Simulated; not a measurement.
# Energy of Al₁₂H along a shift of atoms along one path

System: Al₁₂H (slab, 13 atoms in the cell).
Method: DFT PBEsol, scalar-relativistic, plane waves, PAW, no spin polarisation.

The 7 runs differ only in the geometry, by a shift of atoms along one path in a fixed cell. The shift s is measured from run 4: H13 moves along the Cartesian direction (0.00, 0.00, 1.00). The structure derives from an entry of the Crystallography Open Database.

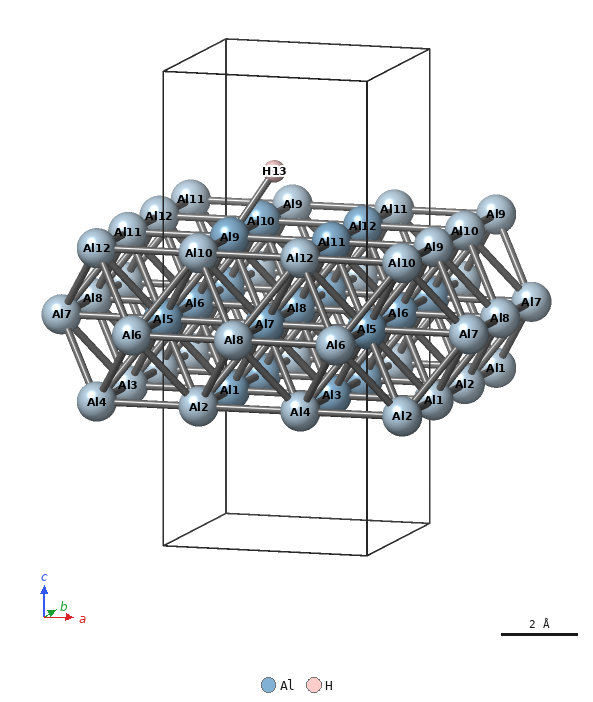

Figure 1. The structure of run 4 (ball-and-stick view of the cell of the calculation, with the vacuum cut short, seen slightly off an axis; neighbours outside the cell are drawn fainter; atoms are numbered from 1 in the order of the input).

### Input of run 4
```yaml
crystal:
  lattice:
    - [5.6788540124, 0.0, 0.0]
    - [0.0, 5.6788540124, 0.0]
    - [0.0, 0.0, 21.1413451746]
  atoms:
    - { symbol: Al, position: [0.25, 0.25, 0.1892027195] }
    - { symbol: Al, position: [0.25, 0.75, 0.1892027195] }
    - { symbol: Al, position: [0.75, 0.25, 0.1892027195] }
    - { symbol: Al, position: [0.75, 0.75, 0.1892027195] }
    - { symbol: Al, position: [0.0, 0.0, 0.2870821533] }
    - { symbol: Al, position: [0.0, 0.5, 0.2870821533] }
    - { symbol: Al, position: [0.5, 0.0, 0.2870821533] }
    - { symbol: Al, position: [0.5, 0.5, 0.2870821533] }
    - { symbol: Al, position: [0.25, 0.25, 0.3850911618] }
    - { symbol: Al, position: [0.25, 0.75, 0.3850911618] }
    - { symbol: Al, position: [0.75, 0.25, 0.3850911618] }
    - { symbol: Al, position: [0.75, 0.75, 0.3850911618] }
    - { symbol: H, position: [0.4166666667, 0.4166666667, 0.4640832971] }
basis:
  ecutwfc: 420
kpoints:
  mp_grid: { grid: [5, 5, 1] }
hamiltonian:
  xc: pbesol
scf:
  occupations: { method: gaussian, width: 0.1 }
output:
  forces: true
  eigenvalues: true
efield:
  axis: 3
  dipole_correction: true
  ramp_width: 0.04
```

Command:
```bash
dft run input.yaml --threads 1 --pin off --max-ram 3072MiB --backend cpu --events-out ev --progress --plain --runs-dir out
```

Run 6 differs from it as follows:
```diff
-    - { symbol: H, position: [0.4166666667, 0.4166666667, 0.4640832971] }
+    - { symbol: H, position: [0.4166666667, 0.4166666667, 0.506653909] }
```

### Results, with one run withheld

```csv
run,shift s of H13 (Å),"free energy per atom, from the lowest run given (meV)",force along the path (eV/Å)
1,−1.4800,88.96,1.561
2,−0.9800,18.74,1.462
3,−0.4900,0.00,−0.446
4,0.0000,39.50,−1.443
5,0.4000,86.31,−1.526
6,0.9000,?,?
7,1.6000,192.10,−0.688
```

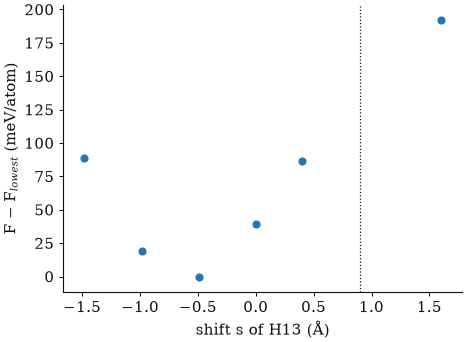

Figure 2. Free energy per atom of the runs given; the dotted line marks run 6.

Estimate the energy of run 6 from the others.

A cubic polynomial in the coordinate, fitted to the 6 runs given, misses them by at most 4.88 meV per atom. With x = s + 0.1583, it reads F = 24.732 + 83.497 x + 60.419 x² − 30.542 x³ (meV per atom). At run 6 it gives 144.56 meV per atom, and the run itself gives 140.28. The slope of the fit gives a force −dF/ds of −1.414 eV/Å along the path (summed over the atoms that move), and the printed forces give −1.240 eV/Å. The fit has its minimum at s = −0.6591 Å.

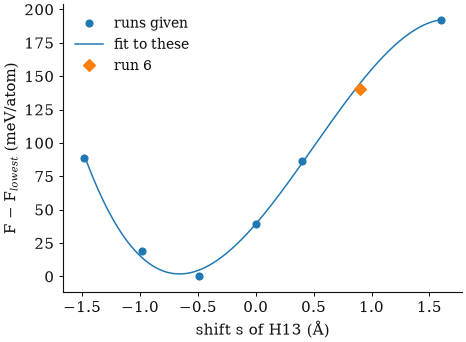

Figure 3. The fit and the withheld run.

### Output, shortened to warnings, some set-up lines, iterations and results (run 6)
```
Basis set: ecut = 420 eV, 13371 PW (Γ), exchange–correlation on 80×80×288 points (8 copies of the dense FFT grid, shifted against one another)
Symmetry: 2 space group operations
k-points: 9 of 25 (time reversal used)
Initial density: superposition of atomic densities (neutral atoms: chi_scale 0, normalization atom), corrected by the library's trained network
[...]
SCF iter   1: F=—  HF=-6303.915816 eV  |F-HF|=—  |Δ(HF+E_count)|=         —  Δρ=5.99e-3  dr2=1.20e0  ethr=1.77e-3  p=-0.268 e·Å  D=-7.11e-2 V/Å  ΔV_dip=1.50 eV  …
SCF iter   2: F=—  HF=-6303.858050 eV  |F-HF|=—  |Δ(HF+E_count)|=   5.78e-2  Δρ=1.91e-3  dr2=6.43e-2  ethr=1.77e-3  p=-0.202 e·Å  D=-5.36e-2 V/Å  ΔV_dip=1.13 eV  …
SCF iter   3: F=—  HF=-6303.856866 eV  |F-HF|=—  |Δ(HF+E_count)|=   1.18e-3  Δρ=6.80e-4  dr2=2.04e-2  ethr=1.74e-4  p=-0.198 e·Å  D=-5.26e-2 V/Å  ΔV_dip=1.11 eV  …
SCF iter   4: F=—  HF=-6303.855730 eV  |F-HF|=—  |Δ(HF+E_count)|=   1.14e-3  Δρ=2.39e-4  dr2=1.45e-3  ethr=5.50e-5  p=-0.199 e·Å  D=-5.29e-2 V/Å  ΔV_dip=1.12 eV  …
SCF iter   5: F=—  HF=-6303.855565 eV  |F-HF|=—  |Δ(HF+E_count)|=   1.65e-4  Δρ=7.51e-5  dr2=1.03e-4  ethr=3.93e-6  p=-0.199 e·Å  D=-5.29e-2 V/Å  ΔV_dip=1.12 eV  …
SCF iter   6: F=—  HF=-6303.855574 eV  |F-HF|=—  |Δ(HF+E_count)|=   8.31e-6  Δρ=1.83e-5  dr2=4.66e-6  ethr=2.77e-7  p=-0.200 e·Å  D=-5.31e-2 V/Å  ΔV_dip=1.12 eV  …
SCF iter   7: F=—  HF=-6303.855731 eV  |F-HF|=—  |Δ(HF+E_count)|=   1.57e-4  Δρ=4.78e-6  dr2=5.57e-7  ethr=1.26e-8  p=-0.200 e·Å  D=-5.32e-2 V/Å  ΔV_dip=1.12 eV  …
SCF iter   8: F=-6303.855731 eV  HF=-6303.855731 eV  |F-HF|=2.01e-8  |Δ(HF+E_count)|=   1.72e-7  Δρ=2.02e-6  dr2=5.35e-8  ethr=2.70e-10  p=-0.201 e·Å  D=-5.32e-2 V/Å  …
SCF 1 converged in 8 iterations: F = -6303.855731 eV  dr2 = 5.35e-8
SCF converged after 8 iterations
Free energy (F): -6303.855731 eV
Harris-Foulkes:  -6303.855731 eV  (|F-HF|=2.01e-8)
Internal energy: -6303.834882 eV  (E = F + TS)
E sigma→0 (E₀):  -6303.845307 eV
Entropy (-TS):   -0.020849 eV (-1.604 meV/atom)
Fermi energy:    -1.237015 eV
Dipole field:    D = -0.053249 V/Å  (p = -0.200633 e·Å, saw-weighted, corrected)
Work function:   Φ+ = 5.6164 eV   Φ− = 4.4907 eV
Levels:          The Fermi level and band energies are counted from a zero that moves with the ramp; work functions are not
--- Per-component energies (eV) ---
  E_band       = -185.677805
  E_kinetic    = 262.308631
  E_local      = -6301.446223  (includes V_loc(G=0)·N_el)
  E_nonlocal   = 128.168179
  E_hartree    = 3056.324226
  E_xc         = -467.019946
  E_vxc        = -342.103337  (∫ρ·V_xc dr)
  E_paw        = -5455.804951  (= ΣΔE_a)
  E_vpaw       = -42.982131  (= ΣTr[D̂ρ^β])
  E_aug_tail   = -0.000876  (compensation charges beyond the density's cutoff)
  E_efield     = 0.005342  (sawtooth field / dipole correction)
  E_vefield    = -2.274796  (∫n·V_field dr)
  E_ewald      = 2473.401068
  E_core_change = 0.229668  (= ΣΔE_core)
  E_smearing   = -0.020849  (= −TS)
  E_closure    = -0.000000  (closes the sum)
  Σ components = -6303.855731   (vs F -6303.855731, Δ=0.00e0)
--- Forces (eV/Å), atoms counted from 1 ---
  atom   1  Al    -0.01126326    -0.01126326     0.07191513
  atom   2  Al    -0.07346397    -0.00639056     0.02506769
  atom   3  Al    -0.00639056    -0.07346397     0.02506769
  atom   4  Al     0.06250541     0.06250541    -0.06470974
  atom   5  Al    -0.05825426    -0.05825426    -0.04944634
  atom   6  Al     0.01708109     0.05290617     0.00811023
  atom   7  Al     0.05290617     0.01708109     0.00811023
  atom   8  Al     0.00044819     0.00044819     0.12277185
  atom   9  Al     0.08773191     0.08773191     0.65201852
  atom  10  Al    -0.05838370     0.04088113     0.17898639
  atom  11  Al     0.04088113    -0.05838370     0.17898639
  atom  12  Al     0.09712809     0.09712809     0.08361333
  atom  13  H     -0.15092597    -0.15092597    -1.24049868
  max |Σ_I F_I| component: 7.30e-6 eV/Å
```

Time and hardware: 7 timed runs behind this (PBEsol single point; inputs of 13 atoms) took 13 to 15 s of wall time each (median 14 s), on one thread of Intel Xeon Platinum 8259CL (Skylake/Cascade Lake). The hosts were shared, so the times are rough. The program was a development build.
